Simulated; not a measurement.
Input file:

```
crystal:
  lattice:
    - [3.8227, 0.0, 0.0]
    - [-1.91135, 3.310555311, 0.0]
    - [0.0, 0.0, 12.52]
  atoms:
    - { symbol: Zn, position: [0.6666666667, 0.3333333333, 0.75] }
    - { symbol: Zn, position: [0.3333333333, 0.6666666667, 0.25] }
    - { symbol: Zn, position: [0.0, 0.0, 0.5] }
    - { symbol: Zn, position: [0.0, 0.0, 0.0] }
    - { symbol: S, position: [0.6666666667, 0.3333333333, 0.9375] }
    - { symbol: S, position: [0.3333333333, 0.6666666667, 0.4375] }
    - { symbol: S, position: [0.0, 0.0, 0.6875] }
    - { symbol: S, position: [0.0, 0.0, 0.1875] }
hamiltonian:
  xc: pbe
  pseudopotentials: { kind: paw }
  dispersion: d3bj
kpoints:
  mp_grid: { grid: [8, 8, 3] }
scf:
  occupations: { method: fermi_dirac, width: 0.05 }
output:
  forces: true
  stress: true
  eigenvalues: true
  write_density: true
  write_potential: true
  elf: true
  volumetric_format: npy
relax:
  f_tol: 0.01
  max_steps: 40
  cell: { stress_tol: 0.05 }
```

Run with:

```sh
dft run input.yaml --threads 4 --pin off --max-ram 11264MiB --backend cpu --events-out ev --progress --plain --runs-dir out
```

Below, planes, directions and counts refer to the conventional cell (a = 3.80 Å, b = 3.80 Å, c = 12.44 Å, α = 90.00°, β = 90.00°, γ = 120.00°).

The fields are those of the relaxed geometry.

Space group P6₃mc.

These are results of Kohn-Sham DFT of a periodic cell, PBE with D3(BJ), built-in PAW, not measurements.

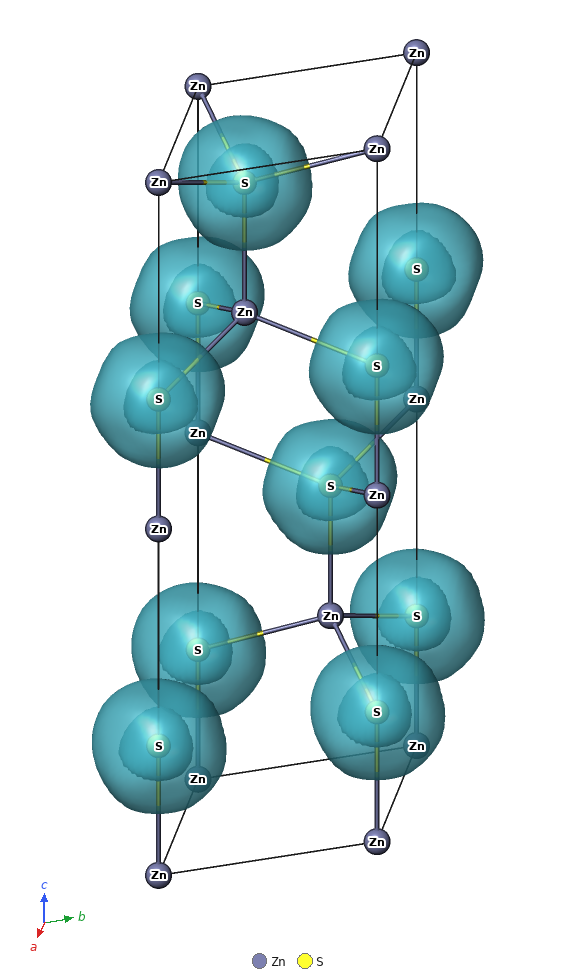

ZnS. Isosurface of the electron localisation function at 0.75 (cyan), seen at an oblique angle. Core shells and regions of very low density are left out. Sticks mark near contacts.

> What do the ELF domains correspond to?

At this value the surface marks out four regions wrapped around S (the valence shell of each), counted in one cell of 8 atoms. Regions shared between cells count once. Along the contacts the grid gives the following. Zn–S (2.33 Å): the ELF peaks at about 0.90 in the valence shell of S, 0.8 Å from its nucleus, and is about 0.55 at the midpoint.

The PBE+D3(BJ) cell relaxation behind this (8 atoms in its input) needed 22 s (wall time) on 4 threads of Intel Xeon at 2.7 GHz, with a peak memory of 0.57 GiB. The host was shared with other jobs. The program was a development build.
